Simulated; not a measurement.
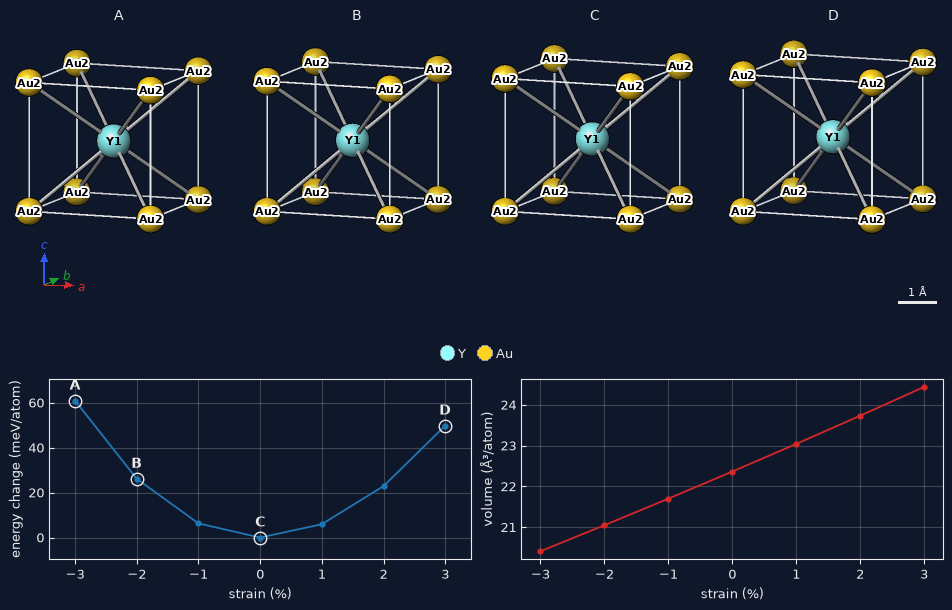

Members of a series of calculations on crystalline YAu (set up in Pm-3m), marked on the first curve. A ball-and-stick model of the cell of the calculation, seen slightly off an axis.

These are results of an electronic-structure code, DFT PBEsol, scalar-relativistic, plane waves, PAW, not measurements. (plane-wave cutoff 420 eV; k-point mesh 12 × 12 × 12; occupations gaussian; smearing width 0.1 eV; no spin polarisation)

> Which kind of strain is it, and how does the structure respond?

Equal strain along all axes, cell held, atoms relaxed. A (strain −3.0 %): energy change 60.9 meV/atom, volume 20.41 Å³ per atom. B (strain −2.0 %): energy change 26.1 meV/atom, volume 21.05 Å³ per atom. C (strain 0.0 %): energy change 0.0 meV/atom, volume 22.36 Å³ per atom. D (strain 3.0 %): energy change 49.8 meV/atom, volume 24.44 Å³ per atom. The rest compares A with D. Cell: a = b = c 3.443 → 3.656 Å (+6.2 %). Volume +19.7 %. Among the bonded contacts that change: Au–Y 2.982 → 3.166 Å.

Timing: 7 of the runs behind this (PBEsol single point; inputs of 2 atoms) needed 2.3 to 3.2 s of wall time each (median 2.5 s), on one thread (processor not recorded). The program was a development build.
